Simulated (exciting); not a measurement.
# CsI: 7 runs along one coordinate

System: CsI (2 atoms in the cell).
Method: Kohn-Sham DFT of a periodic cell, PBE, all-electron LAPW+lo, shipped species files, no spin polarisation (exciting sodium).

The 7 runs differ only in the geometry, by an even scaling of the cell at fixed fractional positions. The structure derives from an entry of the Crystallography Open Database.

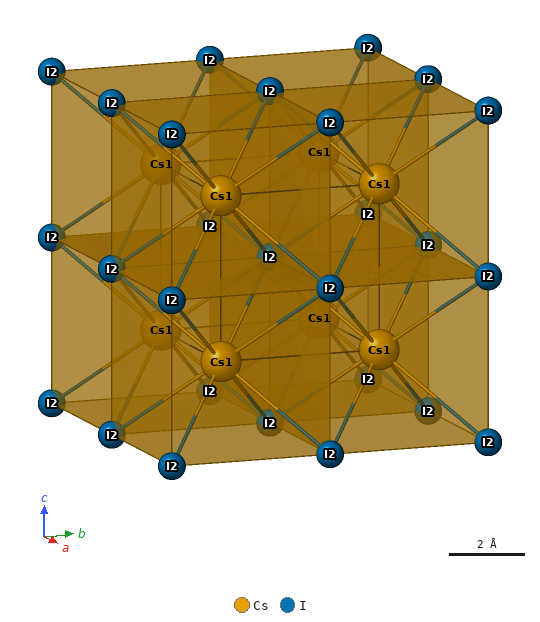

Figure 1. The structure of run 4 (polyhedral view of the cell of the calculation, seen slightly off an axis; polyhedra are completed across the faces of the cell; atoms are numbered from 1 in the order of the input).

### Input of run 4
```
<input>
  <title>CsI</title>
  <structure speciespath="./" tshift="false">
    <crystal scale="1">
      <basevect>8.629812293329 0.000000000000 0.000000000000</basevect>
      <basevect>0.000000000000 8.629812293329 0.000000000000</basevect>
      <basevect>0.000000000000 0.000000000000 8.629812293329</basevect>
    </crystal>
    <species speciesfile="Cs.xml" rmt="2.3">
      <atom coord="0.000000000000 0.000000000000 0.000000000000"/>
    </species>
    <species speciesfile="I.xml" rmt="2.3">
      <atom coord="0.500000000000 0.500000000000 0.500000000000"/>
    </species>
  </structure>
  <groundstate do="fromscratch" ngridk="6 6 6" rgkmax="9" gmaxvr="14" lmaxapw="10" lmaxmat="10" lmaxvr="8" xctype="GGA_PBE" stype="Fermi Dirac" swidth="0.00183747" nempty="10" ValenceRelativity="iora*" epsengy="1e-05" epspot="1e-05" maxscl="60" tforce="true" outputlevel="normal"/>
</input>
```

Command:
```bash
OMP_NUM_THREADS=1 exciting_smp
```

Lattice vectors (Å) and fractional positions of run 4:
```
   4.566700    0.000000    0.000000
   0.000000    4.566700    0.000000
   0.000000    0.000000    4.566700
Cs  0.000000  0.000000  0.000000
I   0.500000  0.500000  0.500000
```

Run 2 has the same physical settings and fractional positions; its lattice vectors (Å) are:
```
   4.504980    0.000000    0.000000
   0.000000    4.504980    0.000000
   0.000000    0.000000    4.504980
```

### Results, with one run withheld

```tsv
run	volume per atom (Å³)	free energy per atom, from the lowest run given (meV)	gap on the mesh (eV)
1	44.762	24.13	4.11
2	45.714	?	?
3	46.666	9.38	3.97
4	47.619	5.43	3.90
5	48.571	2.12	3.84
6	49.523	0.56	3.78
7	50.476	0.00	3.72
```

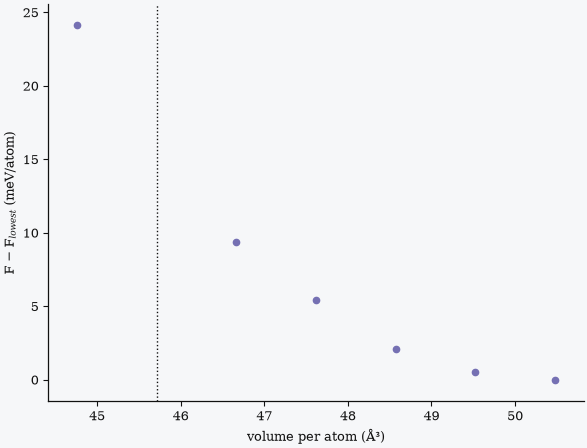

Figure 2. Free energy per atom of the runs given; the dotted line marks run 2.

Fit the runs given and predict run 2.

A cubic polynomial in V^(−2/3) (the Birch–Murnaghan form), fitted to the 6 runs given, misses them by at most 0.29 meV per atom. With x = V^(−2/3) − 0.07585 Å⁻², it reads F = 4.2459 + 3192.1 x + 6.5263e+05 x² + 2.1897e+07 x³ (meV per atom). At run 2 it gives 15.75 meV per atom, and the run itself gives 15.81. The fit has no minimum inside this range. The gap on the mesh goes, without turning, from 4.11 eV in run 1 to 3.72 eV in run 7; run 2 has 4.04 eV. These are gaps of this functional on this mesh, which can miss the band edges; they aren't the measured gap.

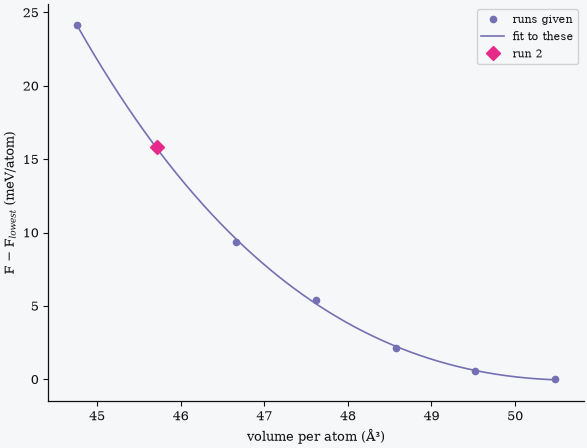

Figure 3. The fit and the withheld run.

### Some lines of the output (run 2)
```
[...]
 Absolute change in total energy   (target) :  0.560911E-02  ( 0.100000E-04)
 Total energy                               :    -14909.46426778
 Fermi energy                               :         0.17530097
 Estimated fundamental gap                  :         0.14856498
 Absolute change in total energy   (target) :  0.453871E-04  ( 0.100000E-04)
 Total energy                               :    -14909.46440760
 Fermi energy                               :         0.17530103
 Estimated fundamental gap                  :         0.14856492
 Absolute change in total energy   (target) :  0.139813E-03  ( 0.100000E-04)
 Total energy                               :    -14909.46439786
 Absolute change in total energy   (target) :  0.973663E-05  ( 0.100000E-04)
 Total energy                               :    -14909.46439966
 Absolute change in total energy   (target) :  0.180153E-05  ( 0.100000E-04)
 Total energy                               :    -14909.46439996
```

Wall time of the runs with 2 atoms in the input: PBE equation of state (6 runs), 5.2 to 6.5 min each; PBE single point, 6.2 min. They ran on one thread of Arm Neoverse N1. The times give a sense of scale, and aren't a controlled comparison. The hosts were shared with other jobs.
